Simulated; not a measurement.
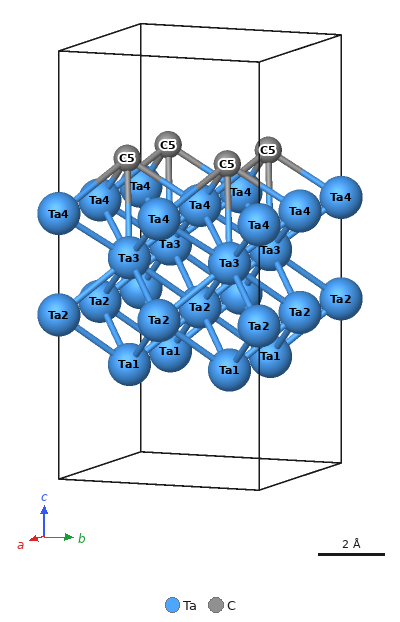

*The structure as given in the input (ball-and-stick view of the 2 × 2 repeat of the cell, with the vacuum cut short, seen slightly off an axis; atoms are numbered from 1 in the order of the input). An atom can appear more than once, as a periodic image.*

**Geometry relaxation, with input and output: Ta4C (part 1 of 2)**

- system: Ta4C (slab, 5 atoms in the cell)
- method: DFT PBE, scalar-relativistic, plane waves, PAW, PAW set soft_1, no spin polarisation

The structure derives from an entry of the Crystallography Open Database. The input holds or restrains some coordinates. Figures and captions count atoms from 1; the log counts them from 0 in places.

Output
```
Engine: dft, aarch64-unknown-linux-gnu
Pseudopotentials: kind: paw
Pseudopotential: Ta, paw, valence charge 13, recommended cutoff 420 eV (normal), [file]
Pseudopotential: C, paw, valence charge 4, recommended cutoff 420 eV (normal), [file]
Functional definition: PBE
  parameter kappa = 0.804
  parameter beta = 0.06672455060314922
  exchange = pbe_x(kappa = kappa, mu = beta*pi^2/3)
  correlation = pbe_c(beta = beta)
Crystal: 5 atoms, lattice volume = 223.612 Å³
Basis set: ecut = 420 eV, 4411 PW (Γ), exchange–correlation on 48×48×288 points (8 copies of the dense FFT grid, shifted against one another)
Bands: 34, of which v1, the nominal top of the filled ones, is band 28 counted from 1 (27 counted from 0)
Symmetry: 1 space group operations
Space group: P1 (ITA 1), of the structure as read, at distance tolerance 6.1e-5 Å
k-points: 34 of 64 (time reversal used)
Non-local potential: Ta, projectors of the file, l = 0: 3, l = 1: 2, l = 2: 2, l = 3: 1
Non-local potential: C, projectors of the file, l = 0: 2, l = 1: 2, l = 2: 1
PAW form: soft (Blöchl's): semilocal exchange-correlation on the pseudo side does not see the compensation charge
PAW one-centre angular grid: Ta, 590 points (default); XC on 64 Gauss nodes
PAW one-centre angular grid: C, 110 points (default); XC on 64 Gauss nodes
Initial density: superposition of atomic densities (neutral atoms: chi_scale 0, normalization atom)
Initial wavefunctions: pseudopotential atomic-orbital guess
Functional: x = pbe(κ = 0.804, μ = 0.2195149727645171), c = pbe(β = 0.06672455060314922)
SCF iter   1: F=—  HF=-39981.327379 eV  |F-HF|=—  |Δ(HF+E_count)|=         —  Δρ=4.91e-2  dr2=4.99e1  ethr=3.10e-3  p=0.000 e·Å  D=4.47e-7 V/Å  ΔV_dip=-0.00 eV  dr2_dipole=1.83e1  V_vac-E_F(+/−)=7.39/7.39 eV  ⟨swp⟩=8.9  Hψ=5896  notcnv=0
efield: sawtooth ramp at fractional position 0.8312 (placed from the atoms, in the widest stretch of the axis that holds none; the zero of the levels goes with the place), width 0.0400; the density the first Hamiltonian is built on has a dipole p = 0.000 e·Å; the dipole correction subtracts the counter field D = 4.47e-7 V/Å, which shifts the + side's vacuum level by -0.00 eV against the − side's; the planar-averaged density in the ramp window peaks in size at 2.3e-6 e/Å³
preconditioner: auto → LDOS  [metal: Δε(μ)=0.058 eV  Ē_g=4.710 eV  σ=0.100 eV  W_gap=0.31  n_scr=40 (ndim 8)  ℏωp=12.2 eV  f_vac=0.522  D(μ)=3.16/eV (n_scr^D=10)  β→1.0]
SCF iter   2: F=—  HF=-39989.885308 eV  |F-HF|=—  |Δ(HF+E_count)|=    8.56e0  Δρ=1.01e-1  dr2=4.77e2  ethr=3.10e-3  p=-0.582 e·Å  D=-4.71e-1 V/Å  ΔV_dip=9.55 eV  dr2_dipole=2.70e2  V_vac-E_F(+/−)=7.62/-1.93 eV  ⟨swp⟩=12.0  Hψ=6581  notcnv=0  defer=49  recentre
SCF iter   3: F=—  HF=-39978.956127 eV  |F-HF|=—  |Δ(HF+E_count)|=    1.09e1  Δρ=3.15e-2  dr2=2.58e1  ethr=3.10e-3  p=-0.064 e·Å  D=-5.22e-2 V/Å  ΔV_dip=1.06 eV  dr2_dipole=1.03e1  V_vac-E_F(+/−)=7.18/6.13 eV  ⟨swp⟩=8.6  Hψ=5572  notcnv=0  defer=18
SCF iter   4: F=—  HF=-39977.630379 eV  |F-HF|=—  |Δ(HF+E_count)|=    1.33e0  Δρ=5.73e-3  dr2=8.76e-1  ethr=3.10e-3  p=0.066 e·Å  D=5.38e-2 V/Å  ΔV_dip=-1.09 eV  dr2_dipole=7.06e-1  V_vac-E_F(+/−)=6.75/7.81 eV  ⟨swp⟩=5.1  Hψ=2395  notcnv=0  defer=37
SCF iter   5: F=—  HF=-39977.511888 eV  |F-HF|=—  |Δ(HF+E_count)|=   1.18e-1  Δρ=2.65e-3  dr2=8.04e-2  ethr=1.56e-3  p=-0.032 e·Å  D=-2.60e-2 V/Å  ΔV_dip=0.53 eV  dr2_dipole=4.97e-2  V_vac-E_F(+/−)=6.71/6.17 eV  ⟨swp⟩=3.5  Hψ=1554  notcnv=0  defer=33
SCF iter   6: F=—  HF=-39977.487481 eV  |F-HF|=—  |Δ(HF+E_count)|=   2.44e-2  Δρ=2.24e-3  dr2=3.38e-2  ethr=1.44e-4  p=-0.184 e·Å  D=-1.49e-1 V/Å  ΔV_dip=3.02 eV  dr2_dipole=9.15e-4  V_vac-E_F(+/−)=6.56/3.55 eV  ⟨swp⟩=3.6  Hψ=1959  notcnv=0  defer=28
SCF iter   7: F=—  HF=-39977.484442 eV  |F-HF|=—  |Δ(HF+E_count)|=   3.04e-3  Δρ=5.30e-4  dr2=1.04e-2  ethr=6.03e-5  p=-0.178 e·Å  D=-1.44e-1 V/Å  ΔV_dip=2.93 eV  dr2_dipole=7.51e-3  V_vac-E_F(+/−)=6.54/3.62 eV  ⟨swp⟩=2.6  Hψ=1676  notcnv=0  defer=25
SCF iter   8: F=—  HF=-39977.483335 eV  |F-HF|=—  |Δ(HF+E_count)|=   1.11e-3  Δρ=2.70e-4  dr2=2.49e-3  ethr=1.86e-5  p=-0.158 e·Å  D=-1.28e-1 V/Å  ΔV_dip=2.59 eV  dr2_dipole=1.20e-3  V_vac-E_F(+/−)=6.52/3.93 eV  ⟨swp⟩=2.1  Hψ=1334  notcnv=0  defer=24
SCF iter   9: F=—  HF=-39977.483262 eV  |F-HF|=—  |Δ(HF+E_count)|=   7.25e-5  Δρ=1.34e-4  dr2=8.78e-4  ethr=4.44e-6  p=-0.156 e·Å  D=-1.26e-1 V/Å  ΔV_dip=2.56 eV  dr2_dipole=5.17e-4  V_vac-E_F(+/−)=6.52/3.96 eV  ⟨swp⟩=1.9  Hψ=1400  notcnv=0  defer=24
SCF iter  10: F=-39977.483334 eV  HF=-39977.483333 eV  |F-HF|=5.00e-7  |Δ(HF+E_count)|=   7.09e-5  Δρ=3.88e-5  dr2=8.19e-6  ethr=2.79e-8  p=-0.152 e·Å  D=-1.23e-1 V/Å  ΔV_dip=2.50 eV  dr2_dipole=3.61e-7  V_vac-E_F(+/−)=6.52/4.02 eV  ⟨swp⟩=26.2  Hψ=14358  notcnv=0
SCF 1 converged in 10 iterations: F = -39977.483334 eV  dr2 = 8.19e-6
  greatest PAW one-centre occupation: 0.999 electrons in one spin orbital (limit 2), on the Ta atom at site 1 (counted from 0), in its partial waves of l = 0
relax step   1: F+E_penalty+E_count = -39977.48333391 eV  Δ(F+E_penalty+E_count) = +0.000e0 eV  max|allowed force component| = 3.380e0 eV/Å  Δτ_max = 0.0000 Å  (10 SCF iters, dr2 threshold 1.56e-5 eV, accepted)
Initial density: handed on by an earlier stage of this run
Initial wavefunctions: those handed on with the density
iter 1 solved again at ethr=1.86e-3 eV; its pass at ethr=3.10e-3 eV (dr2=1.04e0 eV) is discarded
SCF iter   1: F=—  HF=-39978.111551 eV  |F-HF|=—  |Δ(HF+E_count)|=         —  Δρ=1.08e-2  dr2=1.05e0  ethr=1.86e-3  p=-0.152 e·Å  D=-1.23e-1 V/Å  ΔV_dip=2.50 eV  dr2_dipole=3.29e-1  V_vac-E_F(+/−)=6.59/4.09 eV  ⟨swp⟩=1.0  Hψ=4010  notcnv=0  defer=17
efield: sawtooth ramp at fractional position 0.8312 (handed on by an earlier solve), width 0.0400; the density the first Hamiltonian is built on has a dipole p = -0.152 e·Å; the dipole correction subtracts the counter field D = -1.23e-1 V/Å, which shifts the + side's vacuum level by +2.50 eV against the − side's; the planar-averaged density in the ramp window peaks in size at 3.2e-6 e/Å³
preconditioner: auto → LDOS  [metal: Δε(μ)=0.031 eV  Ē_g=4.108 eV  σ=0.100 eV  W_gap=0.18  n_scr=40 (ndim 8)  ℏωp=12.2 eV  f_vac=0.534  D(μ)=3.74/eV (n_scr^D=10)  β→1.0]
SCF iter   2: F=—  HF=-39978.061888 eV  |F-HF|=—  |Δ(HF+E_count)|=   4.97e-2  Δρ=4.96e-3  dr2=1.64e-1  ethr=1.86e-3  p=-0.145 e·Å  D=-1.18e-1 V/Å  ΔV_dip=2.39 eV  dr2_dipole=3.46e-2  V_vac-E_F(+/−)=6.41/4.02 eV  ⟨swp⟩=2.3  Hψ=1726  notcnv=0  defer=17
SCF iter   3: F=—  HF=-39978.052468 eV  |F-HF|=—  |Δ(HF+E_count)|=   9.42e-3  Δρ=2.30e-3  dr2=4.57e-2  ethr=2.92e-4  p=-0.145 e·Å  D=-1.18e-1 V/Å  ΔV_dip=2.39 eV  dr2_dipole=8.93e-3  V_vac-E_F(+/−)=6.41/4.02 eV  ⟨swp⟩=2.2  Hψ=1855  notcnv=0  defer=16
SCF iter   4: F=—  HF=-39978.049243 eV  |F-HF|=—  |Δ(HF+E_count)|=   3.22e-3  Δρ=5.36e-4  dr2=2.82e-3  ethr=8.16e-5  p=-0.144 e·Å  D=-1.16e-1 V/Å  ΔV_dip=2.36 eV  dr2_dipole=9.10e-4  V_vac-E_F(+/−)=6.38/4.02 eV  ⟨swp⟩=2.0  Hψ=1588  notcnv=0  defer=18
SCF iter   5: F=—  HF=-39978.049075 eV  |F-HF|=—  |Δ(HF+E_count)|=   1.68e-4  Δρ=2.57e-4  dr2=3.50e-4  ethr=5.03e-6  p=-0.143 e·Å  D=-1.16e-1 V/Å  ΔV_dip=2.35 eV  dr2_dipole=4.44e-5  V_vac-E_F(+/−)=6.37/4.02 eV  ⟨swp⟩=2.0  Hψ=1523  notcnv=0  defer=18
SCF iter   6: F=-39978.049038 eV  HF=-39978.049050 eV  |F-HF|=1.19e-5  |Δ(HF+E_count)|=   2.46e-5  Δρ=5.88e-5  dr2=1.65e-5  ethr=1.79e-7  p=-0.142 e·Å  D=-1.15e-1 V/Å  ΔV_dip=2.34 eV  dr2_dipole=4.63e-7  V_vac-E_F(+/−)=6.36/4.02 eV  ⟨swp⟩=20.3  Hψ=13007  notcnv=0
SCF 2 converged in 6 iterations: F = -39978.049038 eV  dr2 = 1.65e-5
relax step   2: F+E_penalty+E_count = -39978.04903840 eV  Δ(F+E_penalty+E_count) = -5.657e-1 eV  max|allowed force component| = 2.307e0 eV/Å  Δτ_max = 0.1950 Å  (6 SCF iters, dr2 threshold 1.00e-4 eV, accepted)
iter 1 solved again at ethr=1.76e-3 eV; its pass at ethr=3.10e-3 eV (dr2=9.86e-1 eV) is discarded
SCF iter   1: F=—  HF=-39978.420979 eV  |F-HF|=—  |Δ(HF+E_count)|=         —  Δρ=1.12e-2  dr2=1.00e0  ethr=1.76e-3  p=-0.142 e·Å  D=-1.15e-1 V/Å  ΔV_dip=2.34 eV  dr2_dipole=2.78e-1  V_vac-E_F(+/−)=6.44/4.10 eV  ⟨swp⟩=1.0  Hψ=4032  notcnv=0  defer=18
efield: sawtooth ramp at fractional position 0.8312 (handed on by an earlier solve), width 0.0400; the density the first Hamiltonian is built on has a dipole p = -0.142 e·Å; the dipole correction subtracts the counter field D = -1.15e-1 V/Å, which shifts the + side's vacuum level by +2.34 eV against the − side's; the planar-averaged density in the ramp window peaks in size at 6.6e-6 e/Å³
preconditioner: auto → LDOS  [metal: Δε(μ)=0.007 eV  Ē_g=4.270 eV  σ=0.100 eV  W_gap=0.04  n_scr=40 (ndim 8)  ℏωp=12.2 eV  f_vac=0.541  D(μ)=4.51/eV (n_scr^D=16)  β→1.0]
SCF iter   2: F=—  HF=-39978.354063 eV  |F-HF|=—  |Δ(HF+E_count)|=   6.69e-2  Δρ=5.31e-3  dr2=6.61e-2  ethr=1.76e-3  p=-0.128 e·Å  D=-1.04e-1 V/Å  ΔV_dip=2.10 eV  dr2_dipole=9.56e-4  V_vac-E_F(+/−)=6.13/4.03 eV  ⟨swp⟩=2.1  Hψ=1720  notcnv=0  defer=18
SCF iter   3: F=—  HF=-39978.344643 eV  |F-HF|=—  |Δ(HF+E_count)|=   9.42e-3  Δρ=2.43e-3  dr2=4.67e-2  ethr=1.18e-4  p=-0.131 e·Å  D=-1.06e-1 V/Å  ΔV_dip=2.15 eV  dr2_dipole=1.00e-2  V_vac-E_F(+/−)=6.17/4.02 eV  ⟨swp⟩=3.1  Hψ=2471  notcnv=0  defer=18
SCF iter   4: F=—  HF=-39978.341215 eV  |F-HF|=—  |Δ(HF+E_count)|=   3.43e-3  Δρ=1.21e-3  dr2=1.11e-2  ethr=8.34e-5  p=-0.129 e·Å  D=-1.04e-1 V/Å  ΔV_dip=2.12 eV  dr2_dipole=2.56e-3  V_vac-E_F(+/−)=6.14/4.02 eV  ⟨swp⟩=1.2  Hψ=1214  notcnv=0  defer=18
SCF iter   5: F=—  HF=-39978.340566 eV  |F-HF|=—  |Δ(HF+E_count)|=   6.49e-4  Δρ=2.26e-4  dr2=3.81e-4  ethr=1.99e-5  p=-0.127 e·Å  D=-1.03e-1 V/Å  ΔV_dip=2.09 eV  dr2_dipole=1.09e-4  V_vac-E_F(+/−)=6.10/4.01 eV  ⟨swp⟩=2.0  Hψ=1485  notcnv=0  defer=18
SCF iter   6: F=-39978.340582 eV  HF=-39978.340590 eV  |F-HF|=7.75e-6  |Δ(HF+E_count)|=   2.39e-5  Δρ=5.72e-5  dr2=1.13e-5  ethr=1.79e-7  p=-0.127 e·Å  D=-1.03e-1 V/Å  ΔV_dip=2.08 eV  dr2_dipole=1.80e-7  V_vac-E_F(+/−)=6.09/4.01 eV  ⟨swp⟩=20.4  Hψ=13179  notcnv=0
SCF 3 converged in 6 iterations: F = -39978.340582 eV  dr2 = 1.13e-5
  Residual-converged pass: ⟨swp⟩=1.0  Hψ=1292  notcnv=0  max |occ|·‖R‖ = 7.1e-9 eV (tolerance 1.0e-8 eV)  dr2=1.13e-5  dr2_onsite=1.64e-7  max |Δocc| = 3.0e-10
relax step   3: F+E_penalty+E_count = -39978.34058226 eV  Δ(F+E_penalty+E_count) = -2.915e-1 eV  max|allowed force component| = 6.013e-1 eV/Å  Δτ_max = 0.1950 Å  (6 SCF iters, dr2 threshold 1.00e-4 eV, accepted)
SCF iter   1: F=—  HF=-39978.370130 eV  |F-HF|=—  |Δ(HF+E_count)|=         —  Δρ=4.21e-3  dr2=1.29e-1  ethr=2.41e-3  p=-0.127 e·Å  D=-1.03e-1 V/Å  ΔV_dip=2.08 eV  dr2_dipole=3.17e-2  V_vac-E_F(+/−)=6.13/4.05 eV  ⟨swp⟩=3.0  Hψ=2268  notcnv=0  defer=18
efield: sawtooth ramp at fractional position 0.8312 (handed on by an earlier solve), width 0.0400; the density the first Hamiltonian is built on has a dipole p = -0.127 e·Å; the dipole correction subtracts the counter field D = -1.03e-1 V/Å, which shifts the + side's vacuum level by +2.08 eV against the − side's; the planar-averaged density in the ramp window peaks in size at 6.8e-6 e/Å³
preconditioner: auto → LDOS  [metal: Δε(μ)=0.037 eV  Ē_g=4.297 eV  σ=0.100 eV  W_gap=0.21  n_scr=40 (ndim 8)  ℏωp=12.2 eV  f_vac=0.544  D(μ)=4.54/eV (n_scr^D=16)  β→1.0]
SCF iter   2: F=—  HF=-39978.358847 eV  |F-HF|=—  |Δ(HF+E_count)|=   1.13e-2  Δρ=2.01e-3  dr2=9.13e-3  ethr=2.30e-4  p=-0.119 e·Å  D=-9.65e-2 V/Å  ΔV_dip=1.96 eV  dr2_dipole=2.45e-4  V_vac-E_F(+/−)=5.97/4.01 eV  ⟨swp⟩=2.0  Hψ=1907  notcnv=0  defer=18
SCF iter   3: F=—  HF=-39978.357739 eV  |F-HF|=—  |Δ(HF+E_count)|=   1.11e-3  Δρ=8.62e-4  dr2=4.81e-3  ethr=1.63e-5  p=-0.121 e·Å  D=-9.79e-2 V/Å  ΔV_dip=1.99 eV  dr2_dipole=8.93e-4  V_vac-E_F(+/−)=6.00/4.01 eV  ⟨swp⟩=3.0  Hψ=2136  notcnv=0  defer=18
SCF iter   4: F=—  HF=-39978.357235 eV  |F-HF|=—  |Δ(HF+E_count)|=   5.04e-4  Δρ=3.95e-4  dr2=9.39e-4  ethr=8.59e-6  p=-0.120 e·Å  D=-9.75e-2 V/Å  ΔV_dip=1.98 eV  dr2_dipole=1.60e-4  V_vac-E_F(+/−)=5.99/4.01 eV  ⟨swp⟩=2.0  Hψ=1335  notcnv=0  defer=18
SCF iter   5: F=—  HF=-39978.357151 eV  |F-HF|=—  |Δ(HF+E_count)|=   8.39e-5  Δρ=8.72e-5  dr2=4.39e-5  ethr=1.68e-6  p=-0.120 e·Å  D=-9.70e-2 V/Å  ΔV_dip=1.97 eV  dr2_dipole=8.93e-6  V_vac-E_F(+/−)=5.98/4.01 eV  ⟨swp⟩=2.0  Hψ=1511  notcnv=0  defer=18
SCF iter   6: F=-39978.357151 eV  HF=-39978.357153 eV  |F-HF|=1.11e-6  |Δ(HF+E_count)|=   1.52e-6  Δρ=2.04e-5  dr2=1.79e-6  ethr=4.38e-8  p=-0.120 e·Å  D=-9.68e-2 V/Å  ΔV_dip=1.97 eV  dr2_dipole=1.02e-8  V_vac-E_F(+/−)=5.97/4.01 eV  ⟨swp⟩=20.7  Hψ=12143  notcnv=0
SCF 4 converged in 6 iterations: F = -39978.357151 eV  dr2 = 1.79e-6
  Residual-converged pass: ⟨swp⟩=1.0  Hψ=1293  notcnv=0  max |occ|·‖R‖ = 7.0e-9 eV (tolerance 1.0e-8 eV)  dr2=1.79e-6  dr2_onsite=1.85e-8  max |Δocc| = 4.6e-10
relax step   4: F+E_penalty+E_count = -39978.35715145 eV  Δ(F+E_penalty+E_count) = -1.657e-2 eV  max|allowed force component| = 1.453e-1 eV/Å  Δτ_max = 0.0716 Å  (6 SCF iters, dr2 threshold 2.46e-5 eV, accepted)
SCF iter   1: F=—  HF=-39978.358497 eV  |F-HF|=—  |Δ(HF+E_count)|=         —  Δρ=7.72e-4  dr2=4.51e-3  ethr=8.41e-5  p=-0.120 e·Å  D=-9.68e-2 V/Å  ΔV_dip=1.97 eV  dr2_dipole=1.15e-3  V_vac-E_F(+/−)=5.97/4.00 eV  ⟨swp⟩=2.0  Hψ=1978  notcnv=0  defer=5
efield: sawtooth ramp at fractional position 0.8312 (handed on by an earlier solve), width 0.0400; the density the first Hamiltonian is built on has a dipole p = -0.120 e·Å; the dipole correction subtracts the counter field D = -9.68e-2 V/Å, which shifts the + side's vacuum level by +1.97 eV against the − side's; the planar-averaged density in the ramp window peaks in size at 6.8e-6 e/Å³
preconditioner: auto → LDOS  [metal: Δε(μ)=0.021 eV  Ē_g=4.265 eV  σ=0.100 eV  W_gap=0.12  n_scr=40 (ndim 8)  ℏωp=12.2 eV  f_vac=0.544  D(μ)=4.36/eV (n_scr^D=12)  β→1.0]
SCF iter   2: F=—  HF=-39978.358076 eV  |F-HF|=—  |Δ(HF+E_count)|=   4.21e-4  Δρ=3.73e-4  dr2=3.04e-4  ethr=8.05e-6  p=-0.121 e·Å  D=-9.78e-2 V/Å  ΔV_dip=1.99 eV  dr2_dipole=2.38e-7  V_vac-E_F(+/−)=6.00/4.01 eV  ⟨swp⟩=2.0  Hψ=1777  notcnv=0  defer=5
SCF iter   3: F=—  HF=-39978.358160 eV  |F-HF|=—  |Δ(HF+E_count)|=   8.43e-5  Δρ=1.36e-4  dr2=1.27e-4  ethr=5.43e-7  p=-0.121 e·Å  D=-9.76e-2 V/Å  ΔV_dip=1.98 eV  dr2_dipole=2.56e-5  V_vac-E_F(+/−)=5.99/4.01 eV  ⟨swp⟩=3.0  Hψ=2136  notcnv=0  defer=5
SCF iter   4: F=—  HF=-39978.358149 eV  |F-HF|=—  |Δ(HF+E_count)|=   1.08e-5  Δρ=5.07e-5  dr2=1.66e-5  ethr=2.27e-7  p=-0.121 e·Å  D=-9.77e-2 V/Å  ΔV_dip=1.98 eV  dr2_dipole=2.92e-6  V_vac-E_F(+/−)=5.99/4.01 eV  ⟨swp⟩=2.0  Hψ=1367  notcnv=0  defer=5
SCF iter   5: F=-39978.358148 eV  HF=-39978.358149 eV  |F-HF|=4.54e-7  |Δ(HF+E_count)|=   5.41e-7  Δρ=1.23e-5  dr2=7.37e-7  ethr=2.35e-9  p=-0.121 e·Å  D=-9.78e-2 V/Å  ΔV_dip=1.99 eV  dr2_dipole=1.43e-7  V_vac-E_F(+/−)=6.00/4.01 eV  ⟨swp⟩=16.1  Hψ=11320  notcnv=0
SCF 5 converged in 5 iterations: F = -39978.358148 eV  dr2 = 7.37e-7
relax step   5: F+E_penalty+E_count = -39978.35814828 eV  Δ(F+E_penalty+E_count) = -9.968e-4 eV  max|allowed force component| = 5.249e-5 eV/Å  Δτ_max = 0.0137 Å  (5 SCF iters, dr2 threshold 1.32e-6 eV, accepted)
iter 1 solved again at ethr=1.32e-9 eV; its pass at ethr=3.10e-3 eV (dr2=7.38e-7 eV) is discarded
SCF iter   1: F=—  HF=-39978.358156 eV  |F-HF|=—  |Δ(HF+E_count)|=         —  Δρ=1.23e-5  dr2=7.36e-7  ethr=1.32e-9  p=-0.121 e·Å  D=-9.78e-2 V/Å  ΔV_dip=1.99 eV  dr2_dipole=1.43e-7  V_vac-E_F(+/−)=6.00/4.01 eV  ⟨swp⟩=1.0  Hψ=3128  notcnv=0
efield: sawtooth ramp at fractional position 0.8312 (handed on by an earlier solve), width 0.0400; the density the first Hamiltonian is built on has a dipole p = -0.121 e·Å; the dipole correction subtracts the counter field D = -9.78e-2 V/Å, which shifts the + side's vacuum level by +1.99 eV against the − side's; the planar-averaged density in the ramp window peaks in size at 6.7e-6 e/Å³
preconditioner: auto → LDOS  [metal: Δε(μ)=0.021 eV  Ē_g=4.268 eV  σ=0.100 eV  W_gap=0.12  n_scr=40 (ndim 8)  ℏωp=12.2 eV  f_vac=0.544  D(μ)=4.38/eV (n_scr^D=12)  β→1.0]
SCF iter   2: F=-39978.358149 eV  HF=-39978.358149 eV  |F-HF|=9.24e-9  |Δ(HF+E_count)|=   6.59e-6  Δρ=5.19e-6  dr2=8.44e-8  ethr=1.79e-10  p=-0.121 e·Å  D=-9.78e-2 V/Å  ΔV_dip=1.99 eV  dr2_dipole=4.56e-9  V_vac-E_F(+/−)=6.00/4.01 eV  ⟨swp⟩=9.9  Hψ=9431  notcnv=0
SCF 6 converged in 2 iterations: F = -39978.358149 eV  dr2 = 8.44e-8
relax step   6: F+E_penalty+E_count = -39978.35814893 eV  Δ(F+E_penalty+E_count) = -6.432e-7 eV  max|allowed force component| = 6.810e-4 eV/Å  Δτ_max = 0.0000 Å  (2 SCF iters, accepted)
```

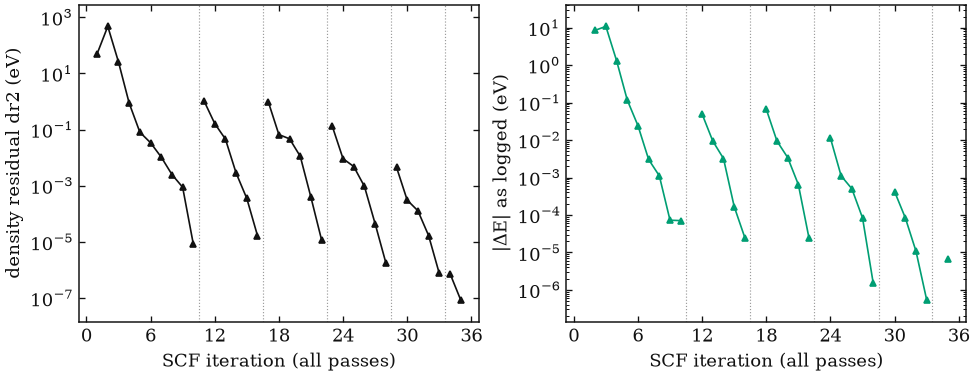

*Convergence of the self-consistent field: density residual dr2 and size of the energy change against the SCF iteration. The dotted lines part the SCF passes of the relaxation: geometry steps, rejected trials and re-solves on a re-selected basis.*

The 6 passes take 2 to 10 iterations each, 35 in all.

A run of the PBE relaxation behind this (5 atoms in its input) took 3 min of wall time on one thread of Arm Neoverse V1, with a peak memory of 0.5 GiB. Launch command: `dft run input.yaml --threads 1 --pin off --max-ram 3072MiB --backend cpu --events-out ev --progress --plain --runs-dir out`. The host was shared with other jobs. The program was a development build.
